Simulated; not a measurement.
## Single-point calculation, with input and output: MoS$_{2}$ (part 2 of 2)

The same run, continued: MoS$_{2}$ (R3m, 3 atoms in the cell); DFT LDA+U, scalar-relativistic, plane waves, PAW, Ueff = 4 eV on Mo atom 1 d, spin-polarised; cutoff 420 eV, 7×7×7 k-mesh, Gaussian smearing of 0.05 eV, collinear spins. The structure derives from an entry of the Crystallography Open Database. It belongs to a series of runs on one base structure; here: random orbitals: random, high filling.

Geometry of the input (Å; fractional positions):
```
1.5815  0.9131  6.1233
-1.5815  0.9131  6.1233
0.0000  -1.8262  6.1233
Mo 0.0000  0.0000  0.0000
S  0.7484  0.7484  0.7484
S  0.5849  0.5849  0.5849
```

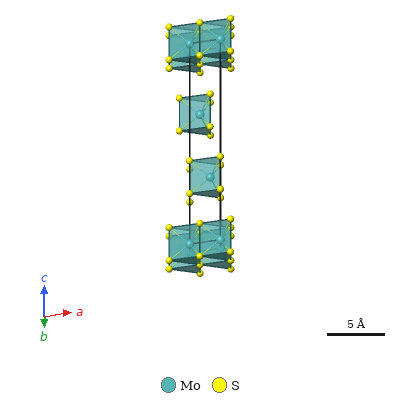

*The input geometry (polyhedral view of the cell 3 times as large as that of the calculation, set on its symmetry axes, seen at an oblique angle; polyhedra are completed across the faces of the cell).*

## The program's output, continued
```
SCF iter   1: F=—  HF=-6577.991110 eV  |F-HF|=—  |Δ(HF+E_count)|=         —  Δρ=8.98e-2 (↑8.98e-2 ↓4.27e-2)  dr2=9.75e0  dr2_m=1.03e0  M=0.447 μB ∫|m|=0.948 μB  β_m=0.30  ethr=3.10e-3  ⟨swp⟩=6.0  Hψ=34489  notcnv=0
preconditioner: auto → Kerker (q_TF=auto, 2.423 Å⁻¹)  [metal: Δε(μ)=0.006 eV  Ē_g=10.317 eV  σ=0.050 eV  W_gap=0.07  n_scr=16 (ndim 8)  ℏωp=21.6 eV  f_vac=0.003  D(μ)=1.19/eV (n_scr^D=2)]
spin=Collinear: Kerker preconditioning applied to the charge; magnetization (m = ρ↑ − ρ↓) channel mixes plain (no charge-response kernel on spin).
SCF iter   2: F=—  HF=-6576.445130 eV  |F-HF|=—  |Δ(HF+E_count)|=    1.55e0  Δρ=5.65e-2 (↑5.65e-2 ↓3.11e-2)  dr2=2.46e0  dr2_m=5.83e-1  M=0.181 μB ∫|m|=0.975 μB  β_m=0.30  ethr=3.10e-3  ⟨swp⟩=3.4  Hψ=14669  notcnv=0  defer=268
SCF iter   3: F=—  HF=-6575.975720 eV  |F-HF|=—  |Δ(HF+E_count)|=   4.69e-1  Δρ=2.85e-2 (↑2.41e-2 ↓2.85e-2)  dr2=2.29e-1  dr2_m=2.90e-1  M=0.104 μB ∫|m|=1.028 μB  β_m=0.30  ethr=3.10e-3  ⟨swp⟩=3.1  Hψ=12993  notcnv=0  defer=269
SCF iter   4: F=—  HF=-6576.016074 eV  |F-HF|=—  |Δ(HF+E_count)|=   4.04e-2  Δρ=2.25e-2 (↑2.25e-2 ↓1.57e-2)  dr2=1.22e-1  dr2_m=1.62e-1  M=0.082 μB ∫|m|=0.988 μB  β_m=0.30  ethr=8.81e-4  ⟨swp⟩=2.8  Hψ=13388  notcnv=0  defer=313
SCF iter   5: F=—  HF=-6576.015589 eV  |F-HF|=—  |Δ(HF+E_count)|=   4.85e-4  Δρ=1.35e-2 (↑1.27e-2 ↓1.35e-2)  dr2=1.01e-2  dr2_m=8.30e-2  M=0.066 μB ∫|m|=0.988 μB  β_m=0.30  ethr=4.70e-4  ⟨swp⟩=2.1  Hψ=9959  notcnv=0  defer=316
SCF iter   6: F=—  HF=-6576.030134 eV  |F-HF|=—  |Δ(HF+E_count)|=   1.45e-2  Δρ=1.05e-2 (↑1.05e-2 ↓8.82e-3)  dr2=6.01e-3  dr2_m=4.48e-2  M=0.061 μB ∫|m|=0.972 μB  β_m=0.30  ethr=3.88e-5  ⟨swp⟩=1.7  Hψ=9470  notcnv=0  defer=316
SCF iter   7: F=—  HF=-6576.036968 eV  |F-HF|=—  |Δ(HF+E_count)|=   6.83e-3  Δρ=7.02e-3 (↑6.87e-3 ↓7.02e-3)  dr2=4.98e-4  dr2_m=2.34e-2  M=0.059 μB ∫|m|=0.965 μB  β_m=0.30  ethr=2.31e-5  ⟨swp⟩=2.3  Hψ=9944  notcnv=0  defer=316
Mixer restart at iter 7: flushing history
spin-set hold released at iteration 7 (site moments contracting): the magnetisation degrees of freedom join the quasi-Newton model from the next iteration; the mixer history was flushed
SCF iter   8: F=—  HF=-6576.041210 eV  |F-HF|=—  |Δ(HF+E_count)|=   4.24e-3  Δρ=5.08e-3 (↑5.02e-3 ↓5.08e-3)  dr2=2.71e-4  dr2_m=1.23e-2  M=0.058 μB ∫|m|=0.958 μB  β_m=0.65  ethr=1.91e-6  ⟨swp⟩=2.5  Hψ=9005  notcnv=0  defer=316
SCF iter   9: F=—  HF=-6576.046013 eV  |F-HF|=—  |Δ(HF+E_count)|=   4.80e-3  Δρ=2.54e-4 (↑2.08e-4 ↓2.54e-4)  dr2=4.77e-5  dr2_m=2.31e-5  M=0.058 μB ∫|m|=0.936 μB  β_m=0.78  ethr=1.04e-6  ⟨swp⟩=2.2  Hψ=10422  notcnv=0  defer=316
SCF iter  10: F=—  HF=-6576.046033 eV  |F-HF|=—  |Δ(HF+E_count)|=   1.97e-5  Δρ=1.10e-4 (↑1.10e-4 ↓7.47e-5)  dr2=1.42e-5  dr2_m=3.10e-6  M=0.058 μB ∫|m|=0.934 μB  β_m=0.89  ethr=1.84e-7  ⟨swp⟩=1.8  Hψ=7125  notcnv=0  defer=316
SCF iter  11: F=—  HF=-6576.046035 eV  |F-HF|=—  |Δ(HF+E_count)|=   2.24e-6  Δρ=3.19e-5 (↑3.19e-5 ↓2.90e-5)  dr2=7.80e-6  dr2_m=9.63e-9  M=0.058 μB ∫|m|=0.933 μB  β_m=0.87  ethr=5.47e-8  ⟨swp⟩=2.2  Hψ=9529  notcnv=0  defer=316
SCF iter  12: F=—  HF=-6576.046034 eV  |F-HF|=—  |Δ(HF+E_count)|=   9.09e-7  Δρ=1.55e-5 (↑1.33e-5 ↓1.55e-5)  dr2=1.03e-6  dr2_m=5.22e-8  M=0.058 μB ∫|m|=0.933 μB  β_m=0.94  ethr=3.00e-8  ⟨swp⟩=1.4  Hψ=6261  notcnv=0  defer=316
SCF iter  13: F=—  HF=-6576.046034 eV  |F-HF|=—  |Δ(HF+E_count)|=   1.33e-7  Δρ=2.87e-6 (↑2.87e-6 ↓1.82e-6)  dr2=1.45e-8  dr2_m=1.82e-9  M=0.058 μB ∫|m|=0.933 μB  β_m=0.94  ethr=3.97e-9  ⟨swp⟩=2.0  Hψ=8228  notcnv=0  defer=316
Mixer restart at iter 13: flushing history
SCF iter  14: F=—  HF=-6576.048480 eV  |F-HF|=—  |Δ(HF+E_count)|=         —  Δρ=1.12e-5 (↑1.12e-5 ↓8.70e-6)  dr2=9.41e-7  dr2_m=9.17e-9  M=0.058 μB ∫|m|=0.933 μB  β_m=0.94  ethr=5.57e-11  ⟨swp⟩=3.0  Hψ=12530  notcnv=0  defer=316
SCF iter  15: F=—  HF=-6579.725941 eV  |F-HF|=—  |Δ(HF+E_count)|=    3.68e0  Δρ=2.16e-2 (↑1.44e-2 ↓2.16e-2)  dr2=1.22e0  dr2_m=3.71e-2  M=0.000 μB ∫|m|=0.533 μB  β_m=0.03  ethr=5.57e-11  ⟨swp⟩=7.9  Hψ=32456  notcnv=0  defer=316
SCF iter  16: F=—  HF=-6579.722342 eV  |F-HF|=—  |Δ(HF+E_count)|=   3.60e-3  Δρ=2.07e-2 (↑1.39e-2 ↓2.07e-2)  dr2=1.11e0  dr2_m=3.64e-2  M=0.000 μB ∫|m|=0.524 μB  β_m=0.05  ethr=5.57e-11  ⟨swp⟩=5.1  Hψ=24935  notcnv=0  defer=318
SCF iter  17: F=—  HF=-6579.693056 eV  |F-HF|=—  |Δ(HF+E_count)|=   2.93e-2  Δρ=1.85e-2 (↑1.25e-2 ↓1.85e-2)  dr2=8.53e-1  dr2_m=3.17e-2  M=0.000 μB ∫|m|=0.510 μB  β_m=0.05  ethr=5.57e-11  ⟨swp⟩=6.5  Hψ=25209  notcnv=0  defer=318
SCF iter  18: F=—  HF=-6579.638329 eV  |F-HF|=—  |Δ(HF+E_count)|=   5.47e-2  Δρ=1.47e-2 (↑1.08e-2 ↓1.47e-2)  dr2=4.80e-1  dr2_m=2.83e-2  M=0.000 μB ∫|m|=0.502 μB  β_m=0.11  ethr=5.57e-11  ⟨swp⟩=6.9  Hψ=28245  notcnv=0  defer=318
SCF iter  19: F=—  HF=-6579.608878 eV  |F-HF|=—  |Δ(HF+E_count)|=   2.95e-2  Δρ=1.01e-2 (↑1.01e-2 ↓6.38e-3)  dr2=5.57e-2  dr2_m=2.11e-2  M=-0.000 μB ∫|m|=0.469 μB  β_m=0.37  ethr=5.57e-11  ⟨swp⟩=7.5  Hψ=32667  notcnv=0  defer=318
SCF iter  20: F=—  HF=-6579.791061 eV  |F-HF|=—  |Δ(HF+E_count)|=   1.82e-1  Δρ=8.35e-3 (↑8.35e-3 ↓4.18e-3)  dr2=2.48e-2  dr2_m=1.37e-2  M=-0.000 μB ∫|m|=0.324 μB  β_m=0.86  ethr=5.57e-11  ⟨swp⟩=6.6  Hψ=30166  notcnv=0  defer=335
SCF iter  21: F=—  HF=-6579.887901 eV  |F-HF|=—  |Δ(HF+E_count)|=   9.68e-2  Δρ=9.47e-4 (↑9.47e-4 ↓7.11e-4)  dr2=2.80e-4  dr2_m=2.86e-4  M=0.000 μB ∫|m|=0.051 μB  β_m=0.93  ethr=5.57e-11  ⟨swp⟩=7.1  Hψ=31226  notcnv=0  defer=339
SCF iter  22: F=—  HF=-6579.889174 eV  |F-HF|=—  |Δ(HF+E_count)|=   1.27e-3  Δρ=3.84e-4 (↑2.54e-4 ↓3.84e-4)  dr2=4.01e-5  dr2_m=3.71e-5  M=0.000 μB ∫|m|=0.019 μB  β_m=0.97  ethr=5.57e-11  ⟨swp⟩=5.8  Hψ=23924  notcnv=0  defer=339
SCF iter  23: F=—  HF=-6579.889414 eV  |F-HF|=—  |Δ(HF+E_count)|=   2.40e-4  Δρ=7.52e-5 (↑7.52e-5 ↓6.43e-5)  dr2=3.03e-6  dr2_m=1.79e-6  M=0.000 μB ∫|m|=0.003 μB  β_m=0.98  ethr=5.57e-11  ⟨swp⟩=5.0  Hψ=19718  notcnv=0  defer=339
SCF iter  24: F=—  HF=-6579.889425 eV  |F-HF|=—  |Δ(HF+E_count)|=   1.11e-5  Δρ=2.91e-5 (↑2.91e-5 ↓2.40e-5)  dr2=4.73e-7  dr2_m=2.52e-7  M=0.000 μB ∫|m|=0.001 μB  β_m=0.99  ethr=5.57e-11  ⟨swp⟩=4.1  Hψ=16747  notcnv=0  defer=339
SCF iter  25: F=—  HF=-6579.889427 eV  |F-HF|=—  |Δ(HF+E_count)|=   1.47e-6  Δρ=8.76e-6 (↑8.76e-6 ↓8.15e-6)  dr2=1.34e-7  dr2_m=2.19e-8  M=0.000 μB ∫|m|=0.000 μB  β_m=1.00  ethr=5.57e-11  ⟨swp⟩=3.0  Hψ=13488  notcnv=0  defer=339
iter 26 did not close the SCF: its close was put off for a magnetic moment that had not settled (scf_convergence_deferred on its scf_iter line)
SCF iter  26: F=-6579.889427 eV  HF=-6579.889427 eV  |F-HF|=1.26e-10  |Δ(HF+E_count)|=   1.16e-7  Δρ=3.02e-6 (↑1.91e-6 ↓3.02e-6)  dr2=1.04e-8  dr2_m=1.98e-9  M=0.000 μB ∫|m|=0.000 μB  β_m=1.00  ethr=5.57e-11  ⟨swp⟩=14.3  Hψ=42065  notcnv=0
iter 27 did not close the SCF: its close was put off for a magnetic moment that had not settled (scf_convergence_deferred on its scf_iter line)
SCF iter  27: F=-6579.889427 eV  HF=-6579.889427 eV  |F-HF|=1.27e-11  |Δ(HF+E_count)|=   1.25e-8  Δρ=1.01e-6 (↑7.82e-7 ↓1.01e-6)  dr2=1.25e-9  dr2_m=2.60e-10  M=0.000 μB ∫|m|=0.000 μB  β_m=1.00  ethr=3.98e-11  ⟨swp⟩=5.7  Hψ=33333  notcnv=0
SCF iter  28: F=-6579.889427 eV  HF=-6579.889427 eV  |F-HF|=4.55e-12  |Δ(HF+E_count)|=   1.49e-9  Δρ=3.17e-7 (↑2.41e-7 ↓3.17e-7)  dr2=9.78e-11  dr2_m=2.00e-11  M=0.000 μB ∫|m|=0.000 μB  ethr=4.82e-12  ⟨swp⟩=5.0  Hψ=32140  notcnv=0
WARN: the starting moments were not kept: the SCF closed with an absolute magnetisation of 1.1e-5 μB, where they sum to 2 μB in size (1 site). That is at most 0.1 of that sum. Measured as dr2_m measures the in/out step, that magnetisation stands 2.5e-11 eV from none, at or under the dr2_threshold of 1.0e-7 eV: it is no larger than a step whose dr2_m would equal this threshold. The system may hold no moment; this SCF shows only that its start led to no more than that. To try another start: raise the starting moments (crystal.atoms[].spin, magnetization.per_species, magnetization.initial_magnetization, or on a non-collinear deck that types none of these the spinor_matrix: blocks that start its atoms; where the total moment is fixed, keep their sum and leave initial_magnetization as it is; typed ones take the place of any that the run laid by itself, positive ones on a crystal's lanthanoids without a Hubbard term where scf.initial_density.shell_occupations: [] is typed) or, if the notice of its spin-set hold's release reads "site moments contracting" or "site moments show no strong build", lengthen the hold (scf.mixing.spin_hold: { on: { confirm: 4 } }). Each may lead to a state that holds a moment. A second SCF, from the converged charge density, with the starting moments and any scf.initial_density.shell_occupations laid on it anew, would have followed, and was not run: the deck does not ask for one (magnetization.retry_lost_moments is false, the default). To let it run, set magnetization.retry_lost_moments: true and run the deck again, where that key's refused combinations let it; where memory then withholds it, that run's warning says so.
WARN: hamiltonian.hubbard: on 2 of 2 specified blocks the occupation matrix of this SCF's result fails the test of the specified filling. At site 0 ↑ (sites count from 0 in the list of atoms of the cell that this SCF solves) the least filled combination of the orbitals specified full has occupation 0.477, and the fullest combination of the orbitals specified empty has occupation 0.610; the filling counts as kept where the first is at least 0.75 and exceeds the second by more than 0.25. The same holds at site 0 ↓. The state of this SCF's result may not hold the specified filling, though these bounds can also misjudge a state that does. This warning does not say which state is lower in energy, or whether the specified filling is a self-consistent state at all; see hamiltonian.hubbard.sites[].starting_ns, Limitations, and scf.initial_density.shell_occupations in the input reference
SCF 1 converged in 28 iterations: F = -6579.889427 eV  dr2 = 9.78e-11
  greatest PAW one-centre occupation: 0.999 electrons in one spin orbital (limit 2), on the Mo atom at site 0 (counted from 0), in its partial waves of l = 0
SCF converged after 28 iterations
Magnetization: 0.0000 μB (13.0000 up, 13.0000 down)
Absolute magnetization: 0.0000 μB (∫|ρ↑−ρ↓|, with the PAW one-centre terms)
Spin contamination: 0.0000 ħ² per cell (⟨S²⟩ above its minimum at these occupations)
Per-site moments (μB) at R_I (Å): [(3.30027494117178e-6, 0.9752095162014335), (-1.6704538638401457e-6, 0.9752095162014335), (-1.5969409240375616e-6, 0.9753699509158852)]
Free energy (F): -6579.889427 eV
Harris-Foulkes:  -6579.889427 eV  (|F-HF|=4.55e-12)
Internal energy: -6579.889427 eV  (E = F + TS)
E sigma→0 (E₀):  -6579.889427 eV
Fermi energy:    11.219575 eV
--- Per-component energies (eV) ---
  E_band       = -160.223423
  E_kinetic    = 660.587513
  E_local      = -2037.776032  (includes V_loc(G=0)·N_el)
  E_nonlocal   = 206.623061
  E_hartree    = 788.115891
  E_xc         = -377.061723
  E_vxc        = -406.888080  (∫ρ·V_xc dr)
  E_hubbard    = 4.933642  (on-site DFT+U / exact-exchange correction)
  E_vhub       = -0.627276  (the Hubbard potential's part of the band-sum identity)
  E_paw        = -4227.033516  (= ΣΔE_a)
  E_vpaw       = -158.374311  (= ΣTr[D̂ρ^β])
  E_aug_tail   = 0.000020  (compensation charges beyond the density's cutoff)
  E_ewald      = -1599.057495
  E_core_change = 0.779211  (= ΣΔE_core)
  E_smearing   = -0.000000  (= −TS)
  E_closure    = 0.000000  (closes the sum)
  Σ components = -6579.889427   (vs F -6579.889427, Δ=0.00e0)
--- Specified on-site occupations, and those of the state reported ---
  electrons in the specified blocks: 2.1000 specified, 5.2473 found
  site 0 (l=d) ↓: largest change of an orbital's occupation 0.5939; electrons 0.1000 specified, 2.6236 found; spectral distance 1.1346
  site 0 (l=d) ↑: largest change of an orbital's occupation 0.5904; electrons 2.0000 specified, 2.6236 found; spectral distance 0.9951
--- Forces (eV/Å), atoms counted from 1 ---
  atom   1  Mo    -0.00000071    -0.00000020    -0.00095986
  atom   2  S     -0.00000003    -0.00000028     0.80644074
  atom   3  S     -0.00000018    -0.00000006    -0.80548217
  max |Σ_I F_I| component: 1.29e-6 eV/Å
--- Stress (GPa, compression-positive) ---
       -1.050099       0.000003       0.000003
        0.000003      -1.050106      -0.000003
        0.000003      -0.000003       6.042511
  P = ⅓ Tr σ = 1.3141 GPa (13.141 kbar)
--- Band table (eV; the first three rows and the last of 344) ---
  k-point 0 ↑: bands = ["-50.5008", "-24.7162", "-24.5283", "-24.5283", "-4.3127", "-2.4467", "3.6201", "7.0700", "7.0700", "8.4369", "8.4369", "9.5572", "9.7211", "12.9578", "12.9578", "13.3970", "13.3970", "16.1618"]
  k-point 1 ↑: bands = ["-50.4922", "-24.6998", "-24.6100", "-24.5466", "-3.9975", "-2.3599", "3.9688", "6.5162", "7.4089", "7.5801", "7.9905", "9.4658", "9.8832", "12.5453", "12.9427", "13.0592", "13.4724", "17.4325"]
  k-point 2 ↑: bands = ["-50.4736", "-24.7893", "-24.6628", "-24.5875", "-3.2051", "-2.1460", "4.3944", "5.8657", "6.3533", "7.2384", "8.2381", "8.9417", "9.1996", "12.0938", "12.5221", "13.7601", "14.2280", "18.0441"]
  k-point 171 ↓: bands = ["-50.4595", "-24.9287", "-24.6331", "-24.6200", "-2.3981", "-1.9902", "4.1289", "5.3112", "5.7821", "6.7774", "8.5240", "8.9478", "9.1843", "12.2804", "12.6861", "14.2362", "14.6203", "16.2866"]
Occupation matrices written to [file]
--- Löwdin populations: 3 sites ---
  site symbol       q [e]    m [muB]
     0     Mo     13.7452     0.0000
     1      S      6.0224    -0.0000
     2      S      6.0259    -0.0000
  spilling = 0.007944 (of n_electrons = 26.000000)
--- Occupation matrices: 1 shell (run DFT+U table (all-electron-ortho-atomic); ε = 6.31e-4) ---
  Mo0 d_4D: site group C3v (3m)
  Mo0 d_4D up     Tr n = 2.6236  λ = 0.472 0.472 0.532 0.532 0.614  [2× xz 0.50 E(1.00) | 2× x2-y2 0.50 E(1.00) | z2 1.00 A1(1.00)]
  Mo0 d_4D dn     Tr n = 2.6236  λ = 0.472 0.472 0.532 0.532 0.614  [2× xz 0.50 E(1.00) | 2× x2-y2 0.50 E(1.00) | z2 1.00 A1(1.00)]
  specified occupation → Mo0 d_4D up: matrix, ‖Δ‖_F = 1.1190, Tr Δ = -0.6236, displaced = 1.2440, d_λ = 0.9951; orbital distance = 1.5661
  specified occupation → Mo0 d_4D dn: matrix, ‖Δ‖_F = 1.1346, Tr Δ = -2.5236, displaced = 1.2618, d_λ = 1.1346; orbital distance = 0.0000
  Tr n, λ and their labels are of the run-group-symmetrised matrices; stabiliser: 12 of 12 elements of G0×{1,Θ} (closed), max defect 9.6e-6 at τ = 1.3e-4
```

## Key numbers

| quantity | value |
| --- | --- |
| outcome | converged |
| space group (tolerance 0.01 Å) | R3m (160) |
| electrons treated | 26 |
| free energy | −6579.8894 eV |
| Fermi energy | 11.220 eV |
| gap on the k-point mesh | 0.85 eV |
| net moment of the cell | 0.00 μB |
| integrated absolute moment | 0.00 μB |
| pressure | 1.31 GPa |
| largest force (length of the vector) | 0.806 eV/Å |
| hardware | 2 threads of Arm Neoverse V2, 24 GiB of memory available, shared host |
| wall time | 65 s (CPU time 2.1 min) |
| peak memory | 0.67 GiB |

## Notes

Warnings of the run: starting moments were lost or changed; the typed occupations were not kept; the occupation matrices lower the symmetry.
